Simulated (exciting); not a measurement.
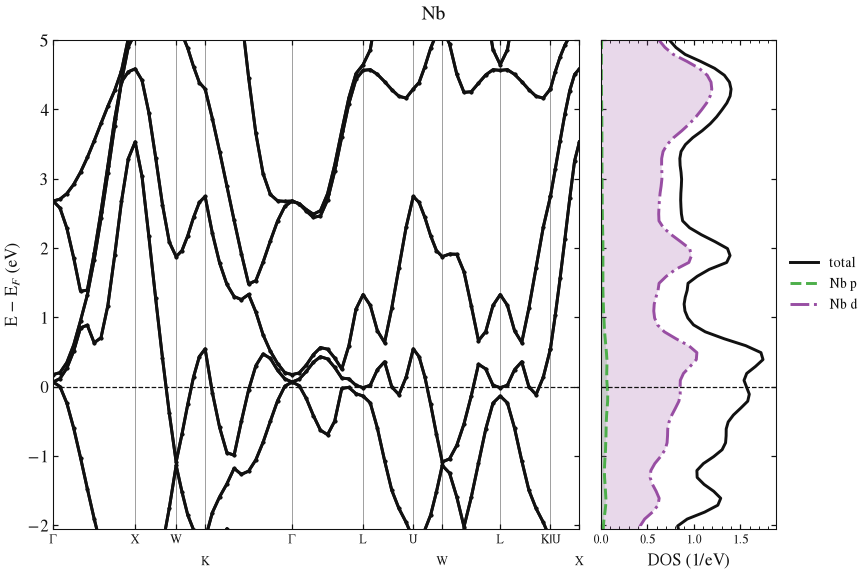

Band structure and density of states. Energies are counted from the Fermi level. The partial curves are projected inside the muffin-tin spheres; the rest of the total lies in parts that aren't drawn and between the spheres.

**Which Bravais lattice do the labels of the path belong to?**

A face-centred cubic lattice: the path Γ–X–W–K–Γ–L–U–W–L–K|U–X runs through the special points of its Brillouin zone.

Input of the run:

```xml
<input>
  <title>Nb</title>
  <structure speciespath="./" tshift="false">
    <crystal scale="1">
      <basevect>0.000000000000 3.996770753584 3.996770753584</basevect>
      <basevect>3.996770753584 0.000000000000 3.996770753584</basevect>
      <basevect>3.996770753584 3.996770753584 0.000000000000</basevect>
    </crystal>
    <species speciesfile="Nb.xml" rmt="2.3">
      <atom coord="0.000000000000 0.000000000000 0.000000000000"/>
    </species>
  </structure>
  <groundstate do="fromscratch" ngridk="8 8 8" rgkmax="9" gmaxvr="14" lmaxapw="10" lmaxmat="10" lmaxvr="8" stype="Gaussian" swidth="0.00367493" nempty="40" ValenceRelativity="iora*" epsengy="1e-05" epspot="1e-05" maxscl="60" outputlevel="normal">
    <libxc exchange="XC_GGA_X_RPBE" correlation="XC_GGA_C_PBE"/>
    <spin spinorb="true"/>
  </groundstate>
  <properties>
    <bandstructure>
      <plot1d>
        <path steps="80">
          <point coord="0 0 0" label="G"/>
          <point coord="0.5 0 0.5" label="X"/>
          <point coord="0.5 0.25 0.75" label="W"/>
          <point coord="0.375 0.375 0.75" label="K"/>
          <point coord="0 0 0" label="G"/>
          <point coord="0.5 0.5 0.5" label="L"/>
          <point coord="0.625 0.25 0.625" label="U"/>
          <point coord="0.5 0.25 0.75" label="W"/>
          <point coord="0.5 0.5 0.5" label="L"/>
          <point coord="0.375 0.375 0.75" label="K" breakafter="true"/>
          <point coord="0.625 0.25 0.625" label="U"/>
          <point coord="0.5 0 0.5" label="X"/>
        </path>
      </plot1d>
    </bandstructure>
    <dos nwdos="300" winddos="-0.6 0.5" inttype="tetra" ngrdos="100" nsmdos="2" lmirep="true"/>
  </properties>
</input>
```

System: fcc Nb, space group Fm-3m (No. 225), 1 atom in the primitive cell.

Method: RPBE, all-electron LAPW+lo, shipped species files, valence relativity iora*, spin-orbit coupling, no magnetisation, 8×8×8 k mesh, Gaussian smearing of 0.1 eV (exciting sodium).

**Does this material conduct, going by its bands?**

A metal: bands cross the Fermi level along this path.

**Which levels at W lie nearest to the Fermi level?**

At W the nearest levels lie 1.09 eV below and 1.88 eV above the Fermi level.

**What is the density of states at the Fermi level?**

The density of states at the Fermi level is about 1.6 per eV and cell (mean within 0.25 eV).

**Which states dominate at the Fermi level?**

By projected weight, the states within 0.3 eV of the Fermi level are Nb d almost alone (inside the spheres).

The k mesh is thin for a metal, so its Fermi level is uncertain. This isn't the form of Nb at room conditions, which is bcc. The k mesh is thin for a density of states, so fine features aren't converged. Bands are joined in order of energy, so crossings between the computed points show as kinks or gaps.

The RPBE band structure with spin-orbit coupling behind this took 78 s (wall time) on one thread of Arm Neoverse V2. Command: `OMP_NUM_THREADS=1 exciting_smp`. The host was shared with other jobs, which can slow a run.
